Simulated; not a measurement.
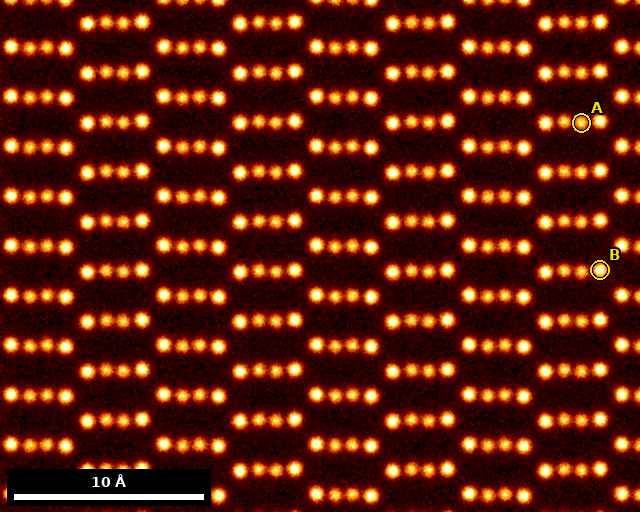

HAADF-like image of EuAg (Pnma, No. 62) along [021]. Simulated incoherent Z contrast: every atom adds Z^1.7 spread by a probe of 0.50 Å full width; channelling and multiple scattering are left out. The probe carries 15 % of its weight in a tail 2.5 times as wide. The display is stretched by a gamma of 0.65; percentages refer to the linear signal. Shot noise was added. Model: the input geometry of a calculation.

```
Eu Ag
1.0
     8.03700    0.00000    0.00000
     0.00000    4.76400    0.00000
     0.00000    0.00000    6.25800
Eu Ag
4 4
Direct
  0.17900 0.25000 0.13500
  0.32100 0.75000 0.63500
  0.67900 0.25000 0.36500
  0.82100 0.75000 0.86500
  0.05600 0.25000 0.62000
  0.44400 0.75000 0.12000
  0.55600 0.25000 0.88000
  0.94400 0.75000 0.38000
```

Name the elements in each circled column.

Answer. A: Ag (1 Ag per 11.40 Å along the beam; about 60 % of the brightest peak). B: Eu (1 Eu per 11.40 Å along the beam; the brightest kind). Brightness is counted from the darkest point of the image.

The run behind this (8 atoms in its input) took 32 s of wall time on 2 threads (processor not recorded). The program was a development build.
